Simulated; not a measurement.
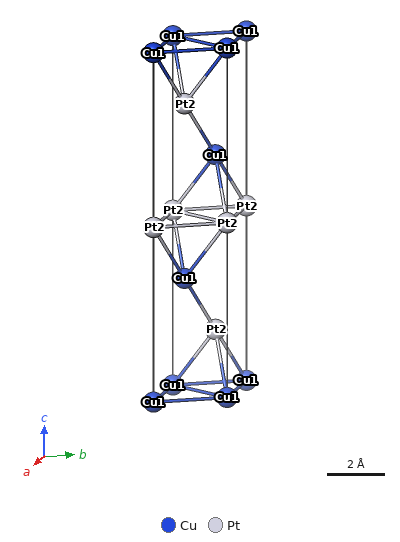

*The structure as given in the input (ball-and-stick view of the cell 3 times as large as that of the calculation, set on its symmetry axes, seen slightly off an axis; atoms are numbered from 1 in the order of the input).*

**Geometry relaxation of CuPt**

CuPt (R-3m, 2 atoms in the cell), computed with DFT PBE, scalar-relativistic, plane waves, PAW, no spin polarisation.

The structure derives from a Materials Project entry. It belongs to a series of runs on one base structure; here: volume × 0.94, shape and atoms relaxed. Figures and captions count atoms from 1; the log counts them from 0 in places.

**The program's output**
```
basis.fft_grid_basis auto: the FFT boxes are laid along the combinations [[1, -1, 0], [0, 1, 0], [0, -1, 1]] of the cell's own vectors, 2.686, 4.494 and 2.686 Å long. The dense box has 18×32×18 points. Along the cell's own vectors, as sized, it would have 32×32×32, 3.16 times as many. Of the 12 symmetry operations that the crystal satisfies within crystal.symmetry.tolerance (time reversal apart; of a slab, those that keep its plane) the dense box along the cell's own vectors carries 12, and the one as laid loses 8 of those. basis.fft_grid_basis: typed keeps the cell's own vectors: state it where this run's energies or levels are differenced outside the engine with another run's, or held beside a run that keeps those vectors. Those combinations have planes normal to reciprocal vector 3, as the cell's own vectors have. Each planar average written beside output.write_density, output.write_potential has a row for each plane of the box: 18. The volumetric files lie along those combinations, not along the cell's own vectors: a cube or XSF file states them, and fields.json those of NumPy files.
Engine: dft, aarch64-unknown-linux-gnu
Pseudopotentials: kind: paw
Pseudopotential: Cu, paw, valence charge 19, recommended cutoff 420 eV (normal), Cu.paw
Pseudopotential: Pt, paw, valence charge 18, recommended cutoff 420 eV (normal), Pt.paw
Functional definition: PBE
  parameter kappa = 0.804
  parameter beta = 0.06672455060314922
  exchange = pbe_x(kappa = kappa, mu = beta*pi^2/3)
  correlation = pbe_c(beta = beta)
Crystal: 2 atoms, lattice volume = 26.345 Å³
Basis set: ecut = 420 eV, 525 PW (Γ), FFT grids on a1−a2, a2, −a2+a3, exchange–correlation on 36×64×36 points (8 copies of the dense FFT grid, shifted against one another)
Bands: 23, of which v1, the nominal top of the filled ones, is band 19 counted from 1 (18 counted from 0)
Symmetry: 12 space group operations
Space group: R-3m (ITA 166), of the structure as read, at distance tolerance 3.0e-5 Å
k-points: 580 of 5832
Non-local potential: Cu, projectors of the file, l = 0: 3, l = 1: 2, l = 2: 3, l = 3: 1
Non-local potential: Pt, projectors of the file, l = 0: 3, l = 1: 2, l = 2: 2, l = 3: 1
PAW form: soft (Blöchl's): semilocal exchange-correlation on the pseudo side does not see the compensation charge
PAW one-centre angular grid: Cu, 590 points (default); XC on 64 Gauss nodes
PAW one-centre angular grid: Pt, 590 points (default); XC on 64 Gauss nodes
Initial density: superposition of atomic densities (neutral atoms: chi_scale 0, normalization atom), corrected by the library's trained network
Initial wavefunctions: pseudopotential atomic-orbital guess
Functional: x = pbe(κ = 0.804, μ = 0.2195149727645171), c = pbe(β = 0.06672455060314922)
SCF iter   1: F=—  HF=-19148.440771 eV  |F-HF|=—  |Δ(HF+E_count)|=         —  Δρ=8.09e-3  dr2=1.98e-2  ethr=1.77e-3  ⟨swp⟩=5.0  Hψ=50711  notcnv=0
preconditioner: auto → Kerker (q_TF=auto, 2.887 Å⁻¹)  [metal: Δε(μ)=0.001 eV  Ē_g=11.050 eV  σ=0.100 eV  W_gap=0.01  n_scr=14 (ndim 8)  ℏωp=33.2 eV  f_vac=0.000  D(μ)=1.45/eV (n_scr^D=16)]
SCF iter   2: F=—  HF=-19148.440198 eV  |F-HF|=—  |Δ(HF+E_count)|=   5.72e-4  Δρ=3.37e-3  dr2=5.43e-3  ethr=5.34e-5  ⟨swp⟩=1.7  Hψ=20052  notcnv=0
SCF iter   3: F=—  HF=-19148.439397 eV  |F-HF|=—  |Δ(HF+E_count)|=   8.01e-4  Δρ=1.95e-3  dr2=1.55e-3  ethr=1.47e-5  ⟨swp⟩=2.0  Hψ=19785  notcnv=0
SCF iter   4: F=—  HF=-19148.439166 eV  |F-HF|=—  |Δ(HF+E_count)|=   2.32e-4  Δρ=6.43e-4  dr2=1.64e-4  ethr=4.18e-6  ⟨swp⟩=1.2  Hψ=13206  notcnv=0
SCF iter   5: F=—  HF=-19148.439119 eV  |F-HF|=—  |Δ(HF+E_count)|=   4.67e-5  Δρ=1.21e-4  dr2=4.12e-6  ethr=4.44e-7  ⟨swp⟩=2.1  Hψ=18506  notcnv=0
SCF iter   6: F=—  HF=-19148.439121 eV  |F-HF|=—  |Δ(HF+E_count)|=   1.63e-6  Δρ=2.95e-5  dr2=2.90e-7  ethr=1.11e-8  ⟨swp⟩=2.0  Hψ=19354  notcnv=0
SCF iter   7: F=-19148.439121 eV  HF=-19148.439121 eV  |F-HF|=5.48e-8  |Δ(HF+E_count)|=   7.13e-8  Δρ=1.49e-5  dr2=4.24e-8  ethr=2.70e-10  ⟨swp⟩=9.6  Hψ=94279  notcnv=0
SCF 1 converged in 7 iterations: F = -19148.439121 eV  dr2 = 4.24e-8
  greatest PAW one-centre occupation: 1.000 electrons in one spin orbital (limit 2), on the Pt atom at site 1 (counted from 0), in its partial waves of l = 0
relax step   1: F+E_penalty+E_count = -19148.43912054 eV  Δ(F+E_penalty+E_count) = +0.000e0 eV  max|allowed force component| = 2.524e-29 eV/Å  Δτ_max = 0.0000 Å  P = +14.256 GPa  Ω = 26.345 Å³  fix = [volume]  reactions: volume +14.256 GPa  (7 SCF iters, dr2 threshold 1.00e-7 eV, accepted)
Initial density: handed on by an earlier stage of this run
Initial wavefunctions: those handed on with the density
iter 1 solved again at ethr=7.10e-8 eV; its pass at ethr=3.10e-3 eV (dr2=2.63e-5 eV) is discarded
SCF iter   1: F=—  HF=-19148.439206 eV  |F-HF|=—  |Δ(HF+E_count)|=         —  Δρ=2.73e-4  dr2=1.20e-5  ethr=7.10e-8  ⟨swp⟩=2.9  Hψ=63765  notcnv=0
preconditioner: auto → Kerker (q_TF=auto, 2.887 Å⁻¹)  [metal: Δε(μ)=0.002 eV  Ē_g=11.038 eV  σ=0.100 eV  W_gap=0.01  n_scr=14 (ndim 8)  ℏωp=33.2 eV  f_vac=0.000  D(μ)=1.40/eV (n_scr^D=16)]
SCF iter   2: F=—  HF=-19148.439203 eV  |F-HF|=—  |Δ(HF+E_count)|=   2.86e-6  Δρ=1.26e-4  dr2=3.06e-6  ethr=3.23e-8  ⟨swp⟩=1.0  Hψ=13340  notcnv=0
SCF iter   3: F=—  HF=-19148.439202 eV  |F-HF|=—  |Δ(HF+E_count)|=   5.24e-7  Δρ=5.44e-5  dr2=8.29e-7  ethr=8.28e-9  ⟨swp⟩=2.5  Hψ=20568  notcnv=0
iter 4 did not close the SCF: its close was put off for the readings that it lacked (scf_convergence_deferred on its scf_iter line)
SCF iter   4: F=-19148.439202 eV  HF=-19148.439202 eV  |F-HF|=7.66e-8  |Δ(HF+E_count)|=   1.12e-7  Δρ=1.50e-5  dr2=1.02e-7  ethr=2.24e-9  ⟨swp⟩=2.0  Hψ=17149  notcnv=0
iter 5 did not close the SCF: its close was put off for the readings that it lacked (scf_convergence_deferred on its scf_iter line)
SCF iter   5: F=-19148.439202 eV  HF=-19148.439202 eV  |F-HF|=4.76e-9  |Δ(HF+E_count)|=   1.76e-8  Δρ=3.74e-6  dr2=7.22e-9  ethr=2.77e-10  ⟨swp⟩=2.4  Hψ=19704  notcnv=0
SCF iter   6: F=-19148.439202 eV  HF=-19148.439202 eV  |F-HF|=2.91e-10  |Δ(HF+E_count)|=   1.71e-9  Δρ=1.16e-6  dr2=4.65e-10  ethr=1.95e-11  ⟨swp⟩=5.0  Hψ=72366  notcnv=0
SCF 2 converged in 6 iterations: F = -19148.439202 eV  dr2 = 4.65e-10
relax step   2: F+E_penalty+E_count = -19148.43920227 eV  Δ(F+E_penalty+E_count) = -8.173e-5 eV  max|allowed force component| = 1.094e-28 eV/Å  Δτ_max = 0.0000 Å  P = +14.235 GPa  Ω = 26.345 Å³  energy of the carried Pulay correction = -1.077e-6 eV  fix = [volume]  reactions: volume +14.235 GPa  (6 SCF iters, dr2 threshold 2.00e-7 eV, accepted)
iter 1 solved again at ethr=9.04e-9 eV; its pass at ethr=3.10e-3 eV (dr2=3.35e-6 eV) is discarded
SCF iter   1: F=—  HF=-19148.439210 eV  |F-HF|=—  |Δ(HF+E_count)|=         —  Δρ=9.79e-5  dr2=1.57e-6  ethr=9.04e-9  ⟨swp⟩=2.9  Hψ=63729  notcnv=0
preconditioner: auto → Kerker (q_TF=auto, 2.887 Å⁻¹)  [metal: Δε(μ)=0.006 eV  Ē_g=11.041 eV  σ=0.100 eV  W_gap=0.03  n_scr=14 (ndim 8)  ℏωp=33.2 eV  f_vac=0.000  D(μ)=1.40/eV (n_scr^D=16)]
SCF iter   2: F=—  HF=-19148.439208 eV  |F-HF|=—  |Δ(HF+E_count)|=   1.65e-6  Δρ=4.37e-5  dr2=3.85e-7  ethr=4.25e-9  ⟨swp⟩=1.0  Hψ=13340  notcnv=0
SCF iter   3: F=—  HF=-19148.439208 eV  |F-HF|=—  |Δ(HF+E_count)|=   6.39e-8  Δρ=2.08e-5  dr2=1.24e-7  ethr=1.04e-9  ⟨swp⟩=2.3  Hψ=19960  notcnv=0
iter 4 did not close the SCF: its close was put off for the readings that it lacked (scf_convergence_deferred on its scf_iter line)
SCF iter   4: F=-19148.439208 eV  HF=-19148.439208 eV  |F-HF|=1.15e-8  |Δ(HF+E_count)|=   1.68e-8  Δρ=5.62e-6  dr2=1.50e-8  ethr=3.34e-10  ⟨swp⟩=1.8  Hψ=17631  notcnv=0
iter 5 did not close the SCF: its close was put off for the readings that it lacked (scf_convergence_deferred on its scf_iter line)
SCF iter   5: F=-19148.439208 eV  HF=-19148.439208 eV  |F-HF|=4.95e-10  |Δ(HF+E_count)|=   2.94e-9  Δρ=1.53e-6  dr2=8.08e-10  ethr=4.06e-11  ⟨swp⟩=2.3  Hψ=19683  notcnv=0
SCF iter   6: F=-19148.439208 eV  HF=-19148.439208 eV  |F-HF|=2.55e-11  |Δ(HF+E_count)|=  1.13e-10  Δρ=4.26e-7  dr2=5.91e-11  ethr=2.18e-12  ⟨swp⟩=4.9  Hψ=68306  notcnv=0
SCF 3 converged in 6 iterations: F = -19148.439208 eV  dr2 = 5.91e-11
relax step   3: F+E_penalty+E_count = -19148.43920791 eV  Δ(F+E_penalty+E_count) = -5.641e-6 eV  max|allowed force component| = 3.366e-29 eV/Å  Δτ_max = 0.0000 Å  P = +14.228 GPa  Ω = 26.345 Å³  energy of the carried Pulay correction = -1.457e-6 eV  fix = [volume]  reactions: volume +14.228 GPa  (6 SCF iters, dr2 threshold 2.81e-8 eV, accepted)
Basis set: ecut = 420 eV, 525 PW (Γ), FFT grids on a1−a2, a2, −a2+a3, exchange–correlation on 36×60×36 points (8 copies of the dense FFT grid, shifted against one another)
Initial wavefunctions: pseudopotential atomic-orbital guess (no wavefunctions were taken with the density)
iter 1 solved again at ethr=7.76e-9 eV; its pass at ethr=3.10e-3 eV (dr2=2.87e-6 eV) is discarded
SCF iter   1: F=—  HF=-19148.439210 eV  |F-HF|=—  |Δ(HF+E_count)|=         —  Δρ=5.39e-6  dr2=1.74e-9  ethr=7.76e-9  ⟨swp⟩=3.7  Hψ=91652  notcnv=0
SCF iter   2: F=—  HF=-19148.439209 eV  |F-HF|=—  |Δ(HF+E_count)|=   1.14e-6  Δρ=2.76e-6  dr2=4.84e-10  ethr=4.71e-12  ⟨swp⟩=2.7  Hψ=25144  notcnv=0
iter 3 did not close the SCF: its close was put off for the readings that it lacked (scf_convergence_deferred on its scf_iter line)
SCF iter   3: F=-19148.439209 eV  HF=-19148.439209 eV  |F-HF|=6.18e-11  |Δ(HF+E_count)|=  3.60e-10  Δρ=1.02e-6  dr2=5.17e-11  ethr=1.31e-12  ⟨swp⟩=2.5  Hψ=19772  notcnv=0
iter 4 did not close the SCF: its close was put off for the readings that it lacked (scf_convergence_deferred on its scf_iter line)
SCF iter   4: F=-19148.439209 eV  HF=-19148.439209 eV  |F-HF|=2.91e-11  |Δ(HF+E_count)|=  9.09e-11  Δρ=2.95e-7  dr2=1.73e-11  ethr=1.00e-12  ⟨swp⟩=1.0  Hψ=13480  notcnv=0
iter 5 did not close the SCF: its close was put off for the readings that it lacked (scf_convergence_deferred on its scf_iter line)
SCF iter   5: F=-19148.439209 eV  HF=-19148.439209 eV  |F-HF|=0.00e0  |Δ(HF+E_count)|=  7.28e-12  Δρ=7.77e-8  dr2=1.28e-12  ethr=1.00e-12  ⟨swp⟩=1.0  Hψ=13340  notcnv=0
iter 6 did not close the SCF: its close was put off for the readings that it lacked (scf_convergence_deferred on its scf_iter line)
SCF iter   6: F=-19148.439209 eV  HF=-19148.439209 eV  |F-HF|=7.28e-12  |Δ(HF+E_count)|=    0.00e0  Δρ=2.45e-8  dr2=1.36e-13  ethr=1.00e-12  ⟨swp⟩=1.0  Hψ=13340  notcnv=0
SCF iter   7: F=-19148.439209 eV  HF=-19148.439209 eV  |F-HF|=3.64e-12  |Δ(HF+E_count)|=    0.00e0  Δρ=7.01e-9  dr2=3.01e-14  ethr=1.00e-12  ⟨swp⟩=3.0  Hψ=46945  notcnv=0
SCF 4 converged in 7 iterations: F = -19148.439209 eV  dr2 = 3.01e-14
relax step   4: F+E_penalty+E_count = -19148.43920851 eV  Δ(F+E_penalty+E_count) = -6.004e-7 eV  max|allowed force component| = 1.515e-28 eV/Å  Δτ_max = 0.0000 Å  P = +14.228 GPa  Ω = 26.345 Å³  fix = [volume]  reactions: volume +14.228 GPa  stress off target by 1.79e-3 GPa on what of the cell is left free  SCF on the basis re-selected at this cell (its energy is not comparable with the rows above)  (7 SCF iters)
```

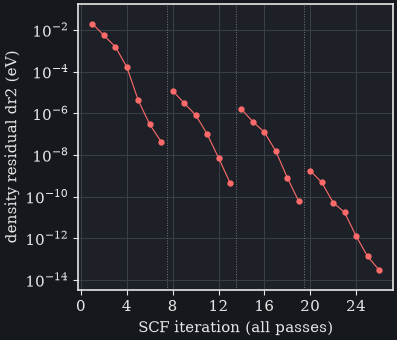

*Convergence of the self-consistent field: density residual dr2 against the SCF iteration. The dotted lines part the SCF passes of the relaxation: geometry steps, rejected trials and re-solves on a re-selected basis.*

The passes take 7, 6, 6 and 7 iterations.

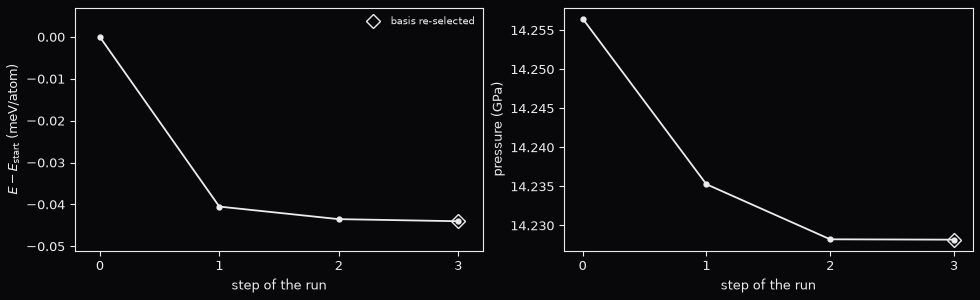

*Progress of the relaxation, step by step (the first geometry is step 0 here and step 1 in the log).*

The energy falls by next to nothing (0.0 meV per atom) in 2 geometry steps. All forces vanish by symmetry, so only the cell relaxes. The pressure goes from 14.26 to 14.23 GPa. The atoms keep their places relative to the cell (all moves are under 0.005 Å). The space group stays R-3m (No. 166). A last SCF at the same geometry on a re-selected plane-wave basis shifts the energy by next to nothing (0.0 meV per atom).

```
basis re-selected at this cell: Δ(F+E_penalty+E_count) = -6.004e-7 eV, ΔP = -0.000 GPa vs the last step (what re-selecting the basis moved, of the pressure what is left beyond the Pulay correction that the steps carried, after the strain that the cell walked since its last selection, with what the two solves' SCF thresholds leave and, on support functions, any second-order correction that the steps lacked; it is no measure of the basis error at this ecutwfc). The dense FFT grid was sized anew with the basis: this SCF ran on 18×30×18 points, the steps before it on 18×32×18, so part of this shift can come from that change (see relax.cell in the input reference). This SCF's stress stands 1.79e-3 GPa from its target on what of the cell is left free (relax.cell.stress_tol is 1.00e-1 GPa) and its largest allowed force component is 1.51e-28 eV/Å (relax.f_tol is 1.00e-2 eV/Å): within both
SCF converged after 7 iterations
Free energy (F): -19148.439209 eV
Harris-Foulkes:  -19148.439209 eV  (|F-HF|=3.64e-12)
Internal energy: -19148.432209 eV  (E = F + TS)
E sigma→0 (E₀):  -19148.435709 eV
Entropy (-TS):   -0.006999 eV (-3.500 meV/atom)
Fermi energy:    20.919463 eV
--- Per-component energies (eV) ---
  E_band       = -448.808766
  E_kinetic    = 940.471160
  E_local      = -5546.940176  (includes V_loc(G=0)·N_el)
  E_nonlocal   = 592.299860
  E_hartree    = 2365.129518
  E_xc         = -352.452871
  E_vxc        = -419.927830  (∫ρ·V_xc dr)
  E_paw        = -11119.377937  (= ΣΔE_a)
  E_vpaw       = -744.971280  (= ΣTr[D̂ρ^β])
  E_aug_tail   = 0.000462  (compensation charges beyond the density's cutoff)
  E_ewald      = -6027.562225
  E_smearing   = -0.006999  (= −TS)
  E_closure    = -0.000000  (closes the sum)
  Σ components = -19148.439209   (vs F -19148.439209, Δ=0.00e0)
--- Forces (eV/Å), atoms counted from 1 ---
  atom   1  Cu     0.00000000     0.00000000    -0.00000000
  atom   2  Pt     0.00000000     0.00000000     0.00000000
  max |Σ_I F_I| component: 2.36e-28 eV/Å
--- Stress (GPa, compression-positive) ---
       14.227293       0.000000      -0.000000
        0.000000      14.227293       0.000000
        0.000000       0.000000      14.229975
  P = ⅓ Tr σ = 14.2282 GPa (142.282 kbar)
--- Band table (eV; the first three rows and the last of 580) ---
  k-point 0: bands = ["-91.2890", "-77.5696", "-48.7059", "-48.6316", "-48.6316", "-31.6712", "-31.6298", "-31.6298", "10.8923", "14.3837", "17.0342", "17.0342", "18.0087", "18.0087", "18.1833", "19.0983", "19.0983", "20.5588", "20.5588", "20.6602", "26.9750", "36.2593", "39.5156"]
  k-point 1: bands = ["-91.2889", "-77.5686", "-48.7057", "-48.6330", "-48.6319", "-31.6692", "-31.6455", "-31.6336", "11.0096", "14.4667", "16.9684", "17.1173", "17.9515", "18.0309", "18.2035", "19.0607", "19.1102", "19.7219", "20.5244", "21.5951", "27.0010", "36.4359", "39.0445"]
  k-point 2: bands = ["-91.2885", "-77.5655", "-48.7052", "-48.6369", "-48.6330", "-31.6906", "-31.6635", "-31.6446", "11.3530", "14.7047", "16.7929", "17.3558", "17.7590", "18.0974", "18.2613", "18.8944", "19.0726", "19.1507", "20.4257", "22.6122", "27.1015", "36.5868", "37.7020"]
  k-point 579: bands = ["-91.2889", "-77.5697", "-48.7052", "-48.6316", "-48.6316", "-31.6744", "-31.6299", "-31.6299", "12.2227", "14.2671", "16.8936", "17.2902", "17.2902", "18.0227", "18.4107", "18.4107", "18.9429", "18.9429", "19.8176", "19.8176", "33.4795", "36.7195", "36.9491"]
--- Relaxed structure (3 steps of the walk, 3 accepted, 1 SCFs on fresh bases) ---
  F+E_penalty+E_count = -19148.43920851 eV   max|allowed force component| = 1.515e-28 eV/Å   (the final SCF, on the basis selected at the relaxed cell)
  cell:  # Å, volume = 26.3454 Å³
    - [1.3440102985071771, 0.7759647077438959, 4.210263440378115]
    - [-1.3440102985071771, 0.7759647077438959, 4.210263440378115]
    - [9.580986590059342e-34, -1.5519294151663476, 4.210263440437358]
  atoms:
    - { symbol: Cu, position: [5.131139293420636e-37, 6.489122514666167e-36, -1.4612695146918746e-35] }
    - { symbol: Pt, position: [0.5000000000000001, 0.5000000000000001, 0.5000000000000001] }
```

**Trajectory as extended XYZ (Å, eV, eV/Å), 4 frames, from step=1 to step=4**
```
2
Lattice="1.3428 0.7753 4.2177 -1.3428 0.7753 4.2177 0.0000 -1.5506 4.2177" Properties=species:S:1:pos:R:3:forces:R:3 step=1 energy=-19148.43912 pressure_GPa=14.26
Cu    0.0000    0.0000    0.0000    0.0000   0.0000   0.0000
Pt    0.0000    0.0000    6.3266    0.0000   0.0000   0.0000
2
Lattice="1.3437 0.7758 4.2122 -1.3437 0.7758 4.2122 0.0000 -1.5516 4.2122" Properties=species:S:1:pos:R:3:forces:R:3 step=2 energy=-19148.43920 pressure_GPa=14.24
Cu    0.0000    0.0000    0.0000    0.0000   0.0000   0.0000
Pt    0.0000    0.0000    6.3183    0.0000   0.0000   0.0000
2
Lattice="1.3440 0.7760 4.2103 -1.3440 0.7760 4.2103 0.0000 -1.5519 4.2103" Properties=species:S:1:pos:R:3:forces:R:3 step=3 energy=-19148.43921 pressure_GPa=14.23
Cu    0.0000    0.0000    0.0000    0.0000   0.0000   0.0000
Pt    0.0000    0.0000    6.3154    0.0000   0.0000   0.0000
2
Lattice="1.3440 0.7760 4.2103 -1.3440 0.7760 4.2103 0.0000 -1.5519 4.2103" Properties=species:S:1:pos:R:3:forces:R:3 step=4 energy=-19148.43921 pressure_GPa=14.23
Cu    0.0000    0.0000    0.0000    0.0000   0.0000   0.0000
Pt    0.0000    0.0000    6.3154    0.0000   0.0000   0.0000
```

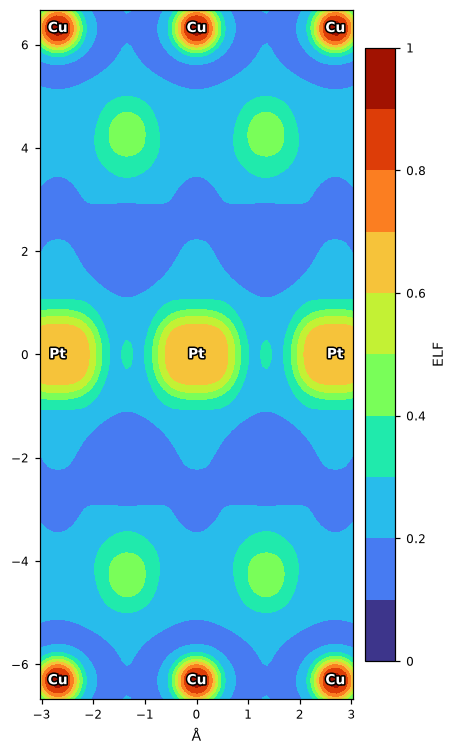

*Electron localisation function on the (100) plane of the conventional cell.*

The section cuts through Cu and Pt sites. Cu–Cu (2.69 Å): the ELF is about 0.20 at the midpoint; no shared electron pair. Pt–Pt (2.69 Å): the ELF is about 0.30 at the midpoint (no localised pair between them). The strong features right at Cu and Pt lie inside the PAW spheres (semicore, d or f shells) and say nothing about bonding. Core electrons are frozen (PAW), so the fields are smoothed inside the atomic spheres.

This output came from the following input.

**Input file**
```yaml
crystal:
  lattice:
    - [1.3428207117, 0.7752778994, 4.2177263761]
    - [-1.3428207117, 0.7752778994, 4.2177263761]
    - [0.0, -1.5505557987, 4.2177263762]
  atoms:
    - { symbol: Cu, position: [0.0, 0.0, 0.0] }
    - { symbol: Pt, position: [0.5, 0.5, 0.5] }
basis:
  ecutwfc: 420
kpoints:
  mp_grid: { grid: [18, 18, 18] }
hamiltonian:
  xc: pbe
scf:
  occupations: { method: gaussian, width: 0.1 }
output:
  forces: true
  stress: true
  eigenvalues: true
  write_density: true
  write_potential: true
  elf: true
  volumetric_format: npy
relax:
  adjacent_minimum: "off"
  f_tol: 0.01
  max_steps: 30
  cell: { stress_tol: 0.1, fix: [volume] }
```

Run as:
```bash
dft run input.yaml --threads 1 --pin off --max-ram 2560MiB --backend cpu --events-out ev --progress --plain --runs-dir out
```

**Key numbers**

| quantity | value |
| --- | --- |
| outcome | converged |
| space group (tolerance 0.01 Å) | R-3m (166) |
| electrons treated | 37 |
| free energy | −19148.4392 eV |
| Fermi energy | 20.919 eV |
| gap on the k-point mesh | none (metallic) |
| pressure | 14.23 GPa |
| final volume | 26.35 Å³ |
| largest force (length of the vector) at the end | under 0.001 eV/Å |
| final cell | a = 4.487 Å, b = 4.487 Å, c = 4.487 Å, α = 34.86°, β = 34.86°, γ = 34.86° |
| hardware | 1 thread of Arm Neoverse V2, 24 GiB of memory available, shared host |
| wall time | 92 s |
| peak memory | 0.59 GiB |

**Notes**

Spin–orbit coupling is left out, which matters for Pt. The cell is under a pressure of 14.2 GPa at this level, so it is not at its equilibrium volume.
